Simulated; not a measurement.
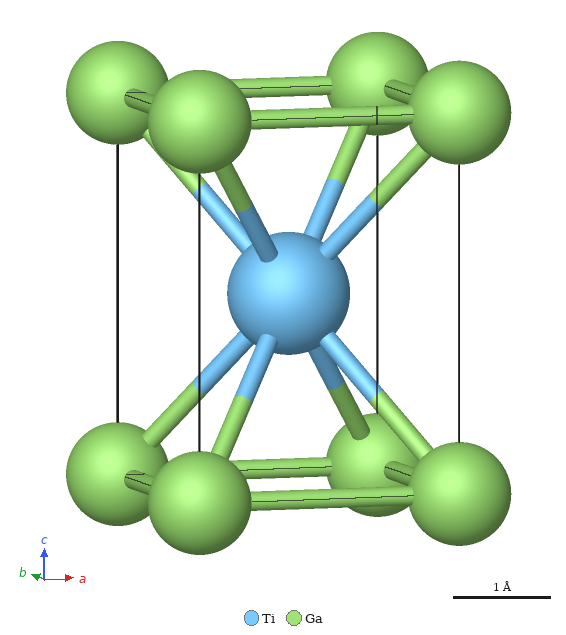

Ball-and-stick model, viewed slightly off an axis. The box is the conventional unit cell; atoms on or close to its faces, edges and corners are drawn wherever they repeat.

TiGa, CuAu (L1₀) type, space group P4/mmm (No. 123), a = 2.817 Å, b = 2.817 Å, c = 3.971 Å, α = 90.00°, β = 90.00°, γ = 90.00°. It goes back to a structure listed in the Materials Project. Earlier steps of the study may have refined or changed the cell and positions. It went into a calculation with the program.

This one geometry was computed with an electronic-structure code (DFT, plane waves, PAW) at three levels of theory: LDA, r2SCAN and PBE.

Q: Which level gives the highest pressure at this volume, and what does that say about its equilibrium volume?

A: Highest: PBE (0.0 GPa), which points to the largest equilibrium volume. Lowest, with the smallest volume: LDA (-9.0 GPa). Levels within 0.5 GPa of each other can't be told apart.

Q: How does the band gap change with the level of theory?

A: All levels give a metal.

Q: Collect the results in a table.

A:
| level | cutoff (eV) | k-mesh of the run's cell | gap (eV) | pressure (GPa) |
| --- | --- | --- | --- | --- |
| LDA | 420 | 20×20×14 | metal | -9.0 |
| r2SCAN | 500 | 20×20×14 | metal | -2.5 |
| PBE | 420 | 20×20×14 | metal | 0.0 |

Gaps are taken on the k-mesh, the band path or extra points of each run.

Wall-clock times with 2 atoms in the input: PBE single point, 60 s; LDA single point, 62 s; r2SCAN single point, 2.1 min. They ran on one thread of AMD EPYC (Zen 3). Launch command: `dft run input.yaml --threads 1 --pin off --max-ram 2560MiB --backend cpu --events-out ev --progress --plain --runs-dir out`. The times give a sense of scale, and aren't a controlled comparison. The hosts were shared with other jobs. The program was a development build.
